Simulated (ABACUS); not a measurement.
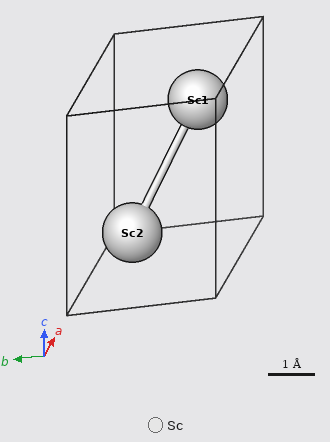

The input geometry (ball-and-stick view of the cell of the calculation, seen at an oblique angle; atoms are numbered from 1 in the order of the input). Near neighbours in the crystal (not all of them lie inside the picture): Sc has 12 Sc at 3.26 to 3.31 Å.

**Band-structure run, with input and output: Sc**

- system: Sc (P6₃/mmc, 2 atoms in the cell)
- method: Kohn-Sham DFT of a periodic cell, LDA, PseudoDojo NC SR 0.4.1 LDA stringent, no spin polarisation (ABACUS 3.10.1)

The structure derives from an entry of the Crystallography Open Database. It belongs to a series of runs on one base structure; here: bands on the converged density.

### What the program printed
```
ABACUS v3.10.1

               Atomic-orbital Based Ab-initio Computation at UStc

 ------------------------------------------------------------------------------------

 READING GENERAL INFORMATION
                           global_out_dir = OUT.Sc/
                           global_in_card = INPUT
                               pseudo_dir = ./
                              orbital_dir =
                                    DSIZE = 4
                                    GSIZE = 1

 READING UNITCELL INFORMATION
                                    ntype = 1
                  lattice constant (Bohr) = 1.88973
              lattice constant (Angstrom) = 1

 READING ATOM TYPE 1
                               atom label = Sc
                      L=0, number of zeta = 1
                      L=1, number of zeta = 1
                      L=2, number of zeta = 1
             number of atom for this type = 2

                        TOTAL ATOM NUMBER = 2
DIRECT COORDINATES
    atom                   x                   y                   z     mag                  vx                  vy                  vz
taud_Sc1            0.6666666667        0.3333333333        0.7500000000  0.0000        0.0000000000        0.0000000000        0.0000000000
taud_Sc2            0.3333333333        0.6666666667        0.2500000000  0.0000        0.0000000000        0.0000000000        0.0000000000

                          Volume (Bohr^3) = 337.445
                             Volume (A^3) = 50.0042

 Lattice vectors: (Cartesian coordinate: in unit of a_0)
               +3.309                  +0                  +0
              -1.6545            +2.86568                  +0
                   +0                  +0             +5.2733
 Reciprocal vectors: (Cartesian coordinate: in unit of 2 pi/a_0)
            +0.302206           +0.174479                  -0
                   -0           +0.348958                  -0
                   +0                  -0           +0.189635
 The esolver type has been set to : ksdft_pw

                PAO radial cut off (Bohr) = 10

 Read in pseudopotential file is Sc.upf
                     pseudopotential type = NC
          exchange-correlation functional = SLAPWNOGXNOGC
                 nonlocal core correction = 1
                        valence electrons = 11
                                     lmax = 2
                           number of zeta = 4
                     number of projectors = 6
                           L of projector = 0
                           L of projector = 0
                           L of projector = 1
                           L of projector = 1
                           L of projector = 2
                           L of projector = 2
 XC functional updated to : pz
          exchange-correlation functional = PZ
     initial pseudo atomic orbital number = 20

 SETUP THE ELECTRONS NUMBER
            electron number of element Sc = 11
      total electron number of element Sc = 22
            AUTOSET number of electrons:  = 22
                           occupied bands = 11
                                   NBANDS = 21
                                   NLOCAL = 18

%%%%%%%%%%%%%%%%%%%%%%%%%%%%%%%%%%%%%%%%%%%%%%%%%%%%%%%%%%%%%%%%%%%%%%%%%%%%%%%%%%%%%%%%%%%%%%%%%%%%%%%%%%
 Warning: the number of valence electrons in pseudopotential > 3 for Sc: [Ar] 3d1 4s2
 Pseudopotentials with additional electrons can yield (more) accurate outcomes, but may be less efficient.
 If you're confident that your chosen pseudopotential is appropriate, you can safely ignore this warning.
%%%%%%%%%%%%%%%%%%%%%%%%%%%%%%%%%%%%%%%%%%%%%%%%%%%%%%%%%%%%%%%%%%%%%%%%%%%%%%%%%%%%%%%%%%%%%%%%%%%%%%%%%%

 SETUP THE PLANE WAVE BASIS
 energy cutoff for charge/potential (unit:Ry) = 316
            fft grid for charge/potential = [ 36, 36, 60 ]
                        fft grid division = [ 1, 1, 1 ]
        big fft grid for charge/potential = [ 36, 36, 60 ]
                                     nbxx = 77760
                                     nrxx = 77760

 SETUP PLANE WAVES FOR CHARGE/POTENTIAL
                    number of plane waves = 32055
                         number of sticks = 847

 PARALLEL PW FOR CHARGE/POTENTIAL
     PROC   COLUMNS(POT)             PW
        1            847          32055
 --------------- sum -------------------
        1            847          32055
                            number of |g| = 1536
                                  max |g| = 28.5838
                                  min |g| = 0

----------- Double Check Mixing Parameters Begin ------------
mixing_type: broyden
mixing_beta: 0.7
mixing_gg0: 1
mixing_gg0_min: 0.1
mixing_ndim: 8
----------- Double Check Mixing Parameters End ------------

 SETUP K-POINTS
                                    nspin = 1
                                   nkstot = 93
K-POINTS DIRECT COORDINATES
 KPOINTS    DIRECT_X    DIRECT_Y    DIRECT_Z  WEIGHT
       1  0.00000000  0.00000000  0.00000000  1.0000
       2  0.05000000  0.00000000  0.00000000  1.0000
       3  0.10000000  0.00000000  0.00000000  1.0000
       4  0.15000000  0.00000000  0.00000000  1.0000
       5  0.20000000  0.00000000  0.00000000  1.0000
       6  0.25000000  0.00000000  0.00000000  1.0000
       7  0.30000000  0.00000000  0.00000000  1.0000
       8  0.35000000  0.00000000  0.00000000  1.0000
       9  0.40000000  0.00000000  0.00000000  1.0000
      10  0.45000000  0.00000000  0.00000000  1.0000
      11  0.50000000  0.00000000  0.00000000  1.0000
      12  0.48333333  0.03333333  0.00000000  1.0000
      13  0.46666667  0.06666667  0.00000000  1.0000
      14  0.45000000  0.10000000  0.00000000  1.0000
      15  0.43333333  0.13333333  0.00000000  1.0000
      16  0.41666666  0.16666666  0.00000000  1.0000
      17  0.40000000  0.20000000  0.00000000  1.0000
      18  0.38333333  0.23333333  0.00000000  1.0000
      19  0.36666666  0.26666666  0.00000000  1.0000
      20  0.35000000  0.30000000  0.00000000  1.0000
      21  0.33333333  0.33333333  0.00000000  1.0000
      22  0.30000000  0.30000000  0.00000000  1.0000
      23  0.26666666  0.26666666  0.00000000  1.0000
      24  0.23333333  0.23333333  0.00000000  1.0000
      25  0.20000000  0.20000000  0.00000000  1.0000
      26  0.16666666  0.16666666  0.00000000  1.0000
      27  0.13333333  0.13333333  0.00000000  1.0000
      28  0.10000000  0.10000000  0.00000000  1.0000
      29  0.06666667  0.06666667  0.00000000  1.0000
      30  0.03333333  0.03333333  0.00000000  1.0000
[... 63 further k points ...]

           k-point number in this process = 24
       minimum distributed K point number = 23

[... K-POINTS CARTESIAN COORDINATES: 24 rows ...]

[... K-POINTS DIRECT COORDINATES: 24 rows ...]

 SETUP PLANE WAVES FOR WAVE FUNCTIONS
     energy cutoff for wavefunc (unit:Ry) = 79
              fft grid for wave functions = [ 36, 36, 60 ]
                    number of plane waves = 5011
                         number of sticks = 253

 PARALLEL PW FOR WAVE FUNCTIONS
     PROC   COLUMNS(POT)             PW
        1            253           5011
 --------------- sum -------------------
        1            253           5011

 SETUP NONLOCAL PSEUDOPOTENTIALS IN PLANE WAVE BASIS
 Sc non-local projectors:
 projector 1 L=0
 projector 2 L=0
 projector 3 L=1
 projector 4 L=1
 projector 5 L=2
 projector 6 L=2
      TOTAL NUMBER OF NONLOCAL PROJECTORS = 36

 Init Non-Local PseudoPotential table :
 Init Non-Local-Pseudopotential done.

                                     npwx = 4010

 Make real space PAO into reciprocal space.
       max mesh points in Pseudopotential = 1001
     dq(describe PAO in reciprocal space) = 0.01
                                    max q = 1071

 number of pseudo atomic orbitals for Sc is 4
WARNING: norm of atomic wavefunction # 3 of atomic type Sc is 0.999941, renormalized
WARNING: norm of atomic wavefunction # 4 of atomic type Sc is 0.999462, renormalized

 -------------------------------------------
 NONSELF-CONSISTENT
 -------------------------------------------
                                 init_chg = file
 try to read charge from file
 Read in the charge density: OUT.Sc//Sc-CHARGE-DENSITY.restart

 PW ALGORITHM --------------- ION=   1  ELEC=   1--------------------------------

 k(1/93) Iter steps (avg)=7 threshold=1e-07
 k(2/93) Iter steps (avg)=7 threshold=1e-07
 k(3/93) Iter steps (avg)=8 threshold=1e-07
 k(4/93) Iter steps (avg)=8 threshold=1e-07
 k(5/93) Iter steps (avg)=8 threshold=1e-07
 k(6/93) Iter steps (avg)=8 threshold=1e-07
 k(7/93) Iter steps (avg)=8 threshold=1e-07
 k(8/93) Iter steps (avg)=9 threshold=1e-07

 k(9/93) Iter steps (avg)=10 threshold=1e-07
 k(10/93) Iter steps (avg)=11 threshold=1e-07
 k(11/93) Iter steps (avg)=8 threshold=1e-07
 k(12/93) Iter steps (avg)=7 threshold=1e-07
 k(13/93) Iter steps (avg)=7 threshold=1e-07
 k(14/93) Iter steps (avg)=8 threshold=1e-07
 k(15/93) Iter steps (avg)=8 threshold=1e-07
 k(16/93) Iter steps (avg)=9 threshold=1e-07
 k(17/93) Iter steps (avg)=8 threshold=1e-07
 k(18/93) Iter steps (avg)=9 threshold=1e-07
 k(19/93) Iter steps (avg)=8 threshold=1e-07
 k(20/93) Iter steps (avg)=8 threshold=1e-07
 k(21/93) Iter steps (avg)=8 threshold=1e-07
 k(22/93) Iter steps (avg)=8 threshold=1e-07
 k(23/93) Iter steps (avg)=8 threshold=1e-07
 k(24/93) Iter steps (avg)=9 threshold=1e-07
[... levels at 24 k points of this process ...]

 Density error is 0.00000000000
                          Error Threshold = 1.00000000000e-07
----------------------------------------------------------
     Energy           Rydberg                 eV
----------------------------------------------------------
 E_KohnSham     -193.4484617336      -2632.0013489113
 E_KS(sigma->0) -193.4474958803      -2631.9882078036
 E_Harris       -193.4484617336      -2632.0013489113
 E_band         -25.2204166780       -343.1413727544
 E_one_elec     -77.4224699716       -1053.3867448472
 E_Hartree      42.4000712045        576.8825639870
 E_xc           -31.9485681857       -434.6825702672
 E_Ewald        -126.4755630743      -1720.7883155683
 E_entropy(-TS) -0.0019317065        -0.0262822155
 E_descf        0.0000000000         0.0000000000
 E_exx          0.0000000000         0.0000000000
 E_Fermi        0.6503668213         8.8486945592
----------------------------------------------------------

 charge density convergence is achieved
 final etot is -2632.0013489 eV
 EFERMI = 8.8486945592 eV

 STATE ENERGY(eV) AND OCCUPATIONS    NSPIN == 1
 1/24 kpoint (Cartesian) = 0.0000 0.0000 0.0000 (4007 pws)
       1       -40.1343      0.0215054
       2       -40.0699      0.0215054
       3       -19.2179      0.0215054
       4       -18.8885      0.0215054
       5       -18.8885      0.0215054
       6       -18.8300      0.0215054
       7       -18.8300      0.0215054
       8       -18.8082      0.0215054
       9        3.74974      0.0215054
      10        7.13883      0.0215054
      11        9.31639    1.86259e-06
      12        10.3508    1.92892e-15
      13        10.3508    1.92892e-15
      14        10.4663    1.91485e-16
      15        10.7556    5.88018e-19
      16        10.7556    5.88018e-19
      17        11.1175    4.22658e-22
      18        11.1175    4.22508e-22
      19        12.3580    7.10048e-33
      20        12.3580    7.10048e-33
      21        15.5587    1.12205e-60

 2/24 kpoint (Cartesian) = 0.015110 0.0087239 0.0000 (3995 pws)
       1       -40.1331      0.0215054
       2       -40.0694      0.0215054
       3       -19.2146      0.0215054
       4       -18.8951      0.0215054
       5       -18.8907      0.0215054
       6       -18.8369      0.0215054
       7       -18.8309      0.0215054
       8       -18.8095      0.0215054
       9        3.80459      0.0215054
      10        7.18649      0.0215054
      11        9.26846    4.85706e-06
      12        10.2192    2.67970e-14
      13        10.3905    8.72499e-16
      14        10.5701    2.40129e-17
      15        10.7206    1.18371e-18
      16        10.7916    2.86491e-19
      17        11.0689    1.11675e-21
      18        11.0836    8.32097e-22
      19        12.3764    4.91475e-33
      20        12.4693    7.65719e-34
      21        15.5520    1.28338e-60

 3/24 kpoint (Cartesian) = 0.030221 0.017448 0.0000 (3997 pws)
       1       -40.1296      0.0215054
       2       -40.0679      0.0215054
       3       -19.2052      0.0215054
       4       -18.9145      0.0215054
       5       -18.8971      0.0215054
       6       -18.8571      0.0215054
       7       -18.8337      0.0215054
       8       -18.8135      0.0215054
       9        3.96726      0.0215054
      10        7.32453      0.0215054
      11        9.13977    6.35290e-05
      12        10.0064    1.89051e-12
      13        10.5081    8.30669e-17
      14        10.6029    1.24562e-17
      15        10.7301    9.79966e-19
      16        10.8976    3.43785e-20
      17        10.9507    1.18706e-20
      18        10.9915    5.25147e-21
      19        12.4237    1.90694e-33
      20        12.7631    2.15207e-36
      21        15.5317    1.92670e-60

 4/24 kpoint (Cartesian) = 0.045331 0.026172 0.0000 (3991 pws)
       1       -40.1240      0.0215054
       2       -40.0658      0.0215054
       3       -19.1900      0.0215054
       4       -18.9448      0.0215054
       5       -18.9068      0.0215054
       6       -18.8880      0.0215054
       7       -18.8382      0.0215054
       8       -18.8203      0.0215054
       9        4.23205      0.0215054
      10        7.53658      0.0215054
      11        8.96361     0.00196262
      12        9.75768    2.73625e-10
      13        10.4591    2.21206e-16
      14        10.6992    1.81533e-18
      15        10.8000    2.41902e-19
      16        10.8619    7.01984e-20
      17        10.8927    3.78823e-20
      18        11.0680    1.13718e-21
      19        12.4840    5.70668e-34
      20        13.1752    5.66196e-40
      21        15.4983    3.75392e-60

 5/24 kpoint (Cartesian) = 0.060441 0.034896 0.0000 (3995 pws)
       1       -40.1168      0.0215054
       2       -40.0632      0.0215054
       3       -19.1699      0.0215054
       4       -18.9832      0.0215054
       5       -18.9264      0.0215054
       6       -18.9188      0.0215054
       7       -18.8442      0.0215054
       8       -18.8298      0.0215054
       9        4.58918      0.0215054
      10        7.78975      0.0215054
      11        8.77219      0.0176776
      12        9.49543    5.18865e-08
      13        10.3028    5.03481e-15
      14        10.6361    6.42324e-18
      15        10.7156    1.30982e-18
      16        10.9562    1.06441e-20
      17        11.0910    7.18017e-22
      18        11.2931    1.26041e-23
      19        12.5439    1.72505e-34
      20        13.6624    3.32001e-44
      21        15.4551    8.92054e-60

 6/24 kpoint (Cartesian) = 0.075552 0.043620 0.0000 (3985 pws)
       1       -40.1086      0.0215054
       2       -40.0606      0.0215054
       3       -19.1459      0.0215054
       4       -19.0261      0.0215054
       5       -18.9680      0.0215054
       6       -18.9318      0.0215054
       7       -18.8510      0.0215054
       8       -18.8419      0.0215054
       9        5.02429      0.0215054
      10        8.02643      0.0215054
      11        8.58858      0.0213877
      12        9.24665    7.51334e-06
      13        10.1866    5.14633e-14
      14        10.4712    1.73631e-16
      15        10.5690    2.45619e-17
      16        11.2665    2.14764e-23
      17        11.3290    6.14835e-24
      18        11.5585    6.24462e-26
      19        12.5955    6.13760e-35
      20        14.1967    7.59094e-49
      21        15.4079    2.29103e-59

[... levels at 18 further k points ...]

 --------------------------------------------
 !FINAL_ETOT_IS -2632.001348911298 eV
 --------------------------------------------

 Output bands in file: OUT.Sc/BANDS_1.dat
```

### Standard output
```
ABACUS v3.10.1

               Atomic-orbital Based Ab-initio Computation at UStc

 dft_functional readin is: pz
 dft_functional in pseudopot file is: SLAPWNOGXNOGC
 Please make sure this is what you need

%%%%%%%%%%%%%%%%%%%%%%%%%%%%%%%%%%%%%%%%%%%%%%%%%%%%%%%%%%%%%%%%%%%%%%%%%%%%%%%%%%%%%%%%%%%%%%%%%%%%%%%%%
 Warning: the number of valence electrons in pseudopotential > 3 for Sc: [Ar] 3d1 4s2
 Pseudopotentials with additional electrons can yield (more) accurate outcomes, but may be less efficient.
 If you're confident that your chosen pseudopotential is appropriate, you can safely ignore this warning.
%%%%%%%%%%%%%%%%%%%%%%%%%%%%%%%%%%%%%%%%%%%%%%%%%%%%%%%%%%%%%%%%%%%%%%%%%%%%%%%%%%%%%%%%%%%%%%%%%%%%%%%%%

 UNIFORM GRID DIM        : 36 * 36 * 60
 UNIFORM GRID DIM(BIG)   : 36 * 36 * 60
 ---------------------------------------------------------
 ---------------------------------------------------------
 SPIN    KPOINTS         PROCESSORS  THREADS
 1       93              4           4
 ---------------------------------------------------------
 Use plane wave basis
 ---------------------------------------------------------
 ELEMENT NATOM       XC
 Sc      2
 ---------------------------------------------------------
 Initial plane wave basis and FFT box
 ---------------------------------------------------------
 -------------------------------------------
 NONSELF-CONSISTENT :
 -------------------------------------------
 START CHARGE      : file
 ITER       ETOT/eV          EDIFF/eV         DRHO     TIME/s
 DA1     -2.63200135e+03   0.00000000e+00   0.0000e+00   7.70
```

This output came from the following input.

### The input
```
INPUT_PARAMETERS
suffix              Sc
calculation         nscf
basis_type          pw
pseudo_dir          ./
symmetry            -1
dft_functional      pz
ecutwfc             79.0
pseudo_rcut         10
nspin               1
nbands              21
ks_solver           dav
smearing_method     fd
smearing_sigma      0.00367493
scf_thr             1e-08
scf_nmax            100
mixing_type         broyden
mixing_beta         0.7
init_chg            file
pw_diag_thr         1e-07
out_band            1
kpar                4
```

### File STRU
```
ATOMIC_SPECIES
Sc 44.9559 Sc.upf

LATTICE_CONSTANT
1.8897261246

LATTICE_VECTORS
3.3090000000 0.0000000000 0.0000000000
-1.6545000000 2.8656780611 0.0000000000
0.0000000000 0.0000000000 5.2733000000

ATOMIC_POSITIONS
Direct

Sc
0.0
2
0.6666666667 0.3333333333 0.7500000000 1 1 1
0.3333333333 0.6666666667 0.2500000000 1 1 1
```

### File KPT
```
K_POINTS
12
Line
0.00000000 0.00000000 0.00000000 10 // G
0.50000000 0.00000000 0.00000000 10 // M
0.33333333 0.33333333 0.00000000 10 // K
0.00000000 0.00000000 0.00000000 10 // G
0.00000000 0.00000000 0.50000000 10 // A
0.50000000 0.00000000 0.50000000 10 // L
0.33333333 0.33333333 0.50000000 10 // H
0.00000000 0.00000000 0.50000000 1 // A
0.50000000 0.00000000 0.50000000 10 // L
0.50000000 0.00000000 0.00000000 1 // M
0.33333333 0.33333333 0.00000000 10 // K
0.33333333 0.33333333 0.50000000 1 // H
```

Launched with:
```bash
OMP_NUM_THREADS=1 mpirun -np 4 abacus > log
```

### Results in brief

```csv
quantity,value
outcome,converged
space group (tolerance 0.01 Å),P6₃/mmc (194)
electrons treated,22
Fermi energy of the self-consistent step,8.812 eV
hardware,"4 threads of Intel Xeon (Sapphire Rapids), 16 GiB of memory available, shared host"
wall time,8.2 s (CPU time 32 s)
peak memory,0.44 GiB
```
